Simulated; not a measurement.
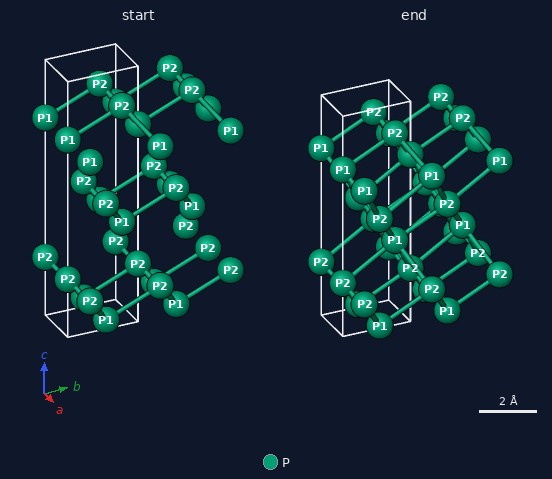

The structure of a crystal of P (set up in R-3m) before (left) and after (right) a relaxation, at one scale.

Style: ball-and-stick. Shown: the conventional cell (3 times the calculation's cell), repeated 2 × 2 × 1 with one cell outlined, slightly off an axis. Lengths and directions refer to the drawn axes.

The run lets cell and atoms move.

Theory: Kohn-Sham DFT of a periodic cell, r2SCAN, built-in PAW.

Input
```yaml
crystal:
  lattice:
    - [1.725725178, 0.9963478961, 3.1296800121]
    - [-1.725725178, 0.9963478961, 3.1296800121]
    - [0.0, -1.9926957921, 3.1296800121]
  atoms:
    - { symbol: P, position: [0.77291975, 0.77291975, 0.77291975] }
    - { symbol: P, position: [0.22708025, 0.22708025, 0.22708025] }
hamiltonian:
  xc: r2scan
  pseudopotentials: { kind: paw }
kpoints:
  mp_grid: { grid: [9, 9, 9] }
scf:
  occupations: { method: fermi_dirac, width: 0.05 }
output:
  forces: true
  stress: true
  eigenvalues: true
relax:
  f_tol: 0.01
  max_steps: 40
  cell: { stress_tol: 0.05, p_target: 20.0 }
```

Launched with:
```bash
dft run input.yaml --threads 2 --pin off --max-ram 5632MiB --backend cpu --events-out ev --progress --plain --runs-dir out
```

**What changed between the two?**

The largest moves relative to the cell, 0.12 Å, are those of P1 and P2. P2 goes along +c. Cell: a = b 3.451 → 3.320 Å (−3.8 %), c 9.389 → 8.091 Å (−13.8 %). Volume −20.3 %. Among the contacts that change: P1–P2 2.820 → 2.419 Å, P1–P2 (another image) 2.293 → 2.273 Å. Bond angles that change, for instance: P2–P1–P2 97.6° → 93.8°. The space group stays R-3m (No. 166). Over 7 accepted moves (10 points after the start) the energy rises by 148 meV per atom. With the target pressure of 20 GPa, the enthalpy E + pV changes by −260 meV per atom. Largest force component: 0.038 eV/Å at the start, 0.00063 eV/Å at the end. The pressure goes from 0.71 to 19.99 GPa. The line search rejected the trial step at point 4 of the run, counted from 0. The SCF was repeated twice at an unchanged geometry on a basis and grid sized afresh for the cell, which shifted the energy by 0.4 meV per atom at most.

Run time: the r2SCAN cell relaxation behind this (2 atoms in its input) took 7.1 s on 2 threads of AMD EPYC 9R45 (Zen 5), with a peak memory of 0.5 GiB. The host was shared, so the time is rough. The program was a development build.
